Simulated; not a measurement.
System: Al.

The calculation's input:

```
crystal:
  lattice:
    - [-2.8144222649, 0.0, 0.0]
    - [-1.4072111325, -2.4373611784, 0.0]
    - [-1.4072111325, -0.8124537261, 18.4820941423]
  atoms:
    - { symbol: Al, position: [0.9791666667, 0.9791666667, 0.0625] }
    - { symbol: Al, position: [0.8125, 0.8125, 0.5625] }
    - { symbol: Al, position: [0.1041666667, 0.1041666667, 0.6875] }
    - { symbol: Al, position: [0.2708333333, 0.2708333333, 0.1875] }
    - { symbol: Al, position: [-0.2708333333, -0.2708333333, 0.8125] }
    - { symbol: Al, position: [-0.1041666667, -0.1041666667, 0.3125] }
    - { symbol: Al, position: [0.3541666667, 0.3541666667, 0.9375] }
    - { symbol: Al, position: [0.5208333333, 0.5208333333, 0.4375] }
basis:
  ecutwfc: 420
kpoints:
  mp_grid: { grid: [16, 16, 2] }
hamiltonian:
  xc: pbe
  pseudopotentials: { kind: paw, paw: { folder: soft_1 } }
  dispersion: d3bj
scf:
  occupations: { method: gaussian, width: 0.15 }
output:
  forces: true
  stress: true
  eigenvalues: true
  write_density: true
  write_potential: true
  elf: true
  volumetric_format: npy
```

Launched as:

```sh
dft run input.yaml --threads 2 --pin off --max-ram 4096MiB --backend cpu --events-out ev --progress --plain --runs-dir out
```

Below, planes, directions and counts refer to the conventional cell (a = 2.81 Å, b = 2.81 Å, c = 55.45 Å, α = 90.00°, β = 90.00°, γ = 120.00°).

Space group R3m; a point of a scan over the structure, not its minimum; a cell that goes back to a database of computed crystals (as listed there, or changed since), not necessarily the ambient phase; PAW files of the earlier set (soft_1).

The calculation used DFT PBE+D3(BJ), scalar-relativistic, plane waves, PAW.

Predict the valence pseudo-density and electron localisation function between the atoms.

Answer. Al–Al (2.81 Å): the density is about 0.21 e/Å³ at the midpoint; the ELF peaks at about 0.65 between the atoms.

Metal or insulator at this level of theory?

Answer. It is metallic or semimetallic at this level of theory: no gap opens.

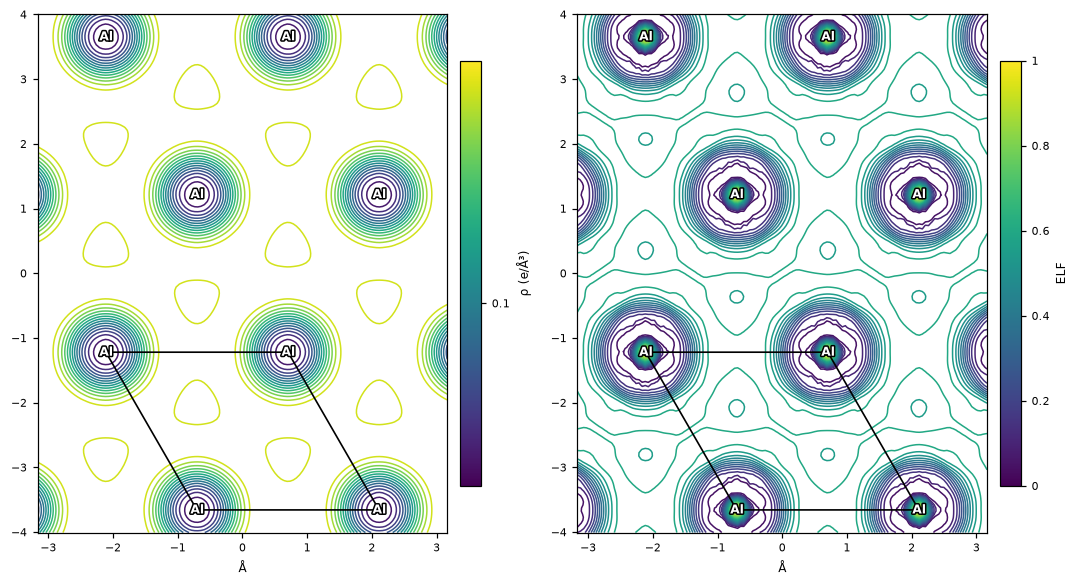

Computed valence pseudo-density and electron localisation function on the (001) plane of the conventional cell, in this order. 

Core electrons are frozen (PAW), and the valence fields are smoothed inside the atomic spheres.

Time and hardware: the PBE+D3(BJ) single point behind this (8 atoms in its input) needed 37 s (wall time) on 2 threads of Arm Neoverse N1, with a peak memory of 0.56 GiB. The host was shared, and the program was a development build.
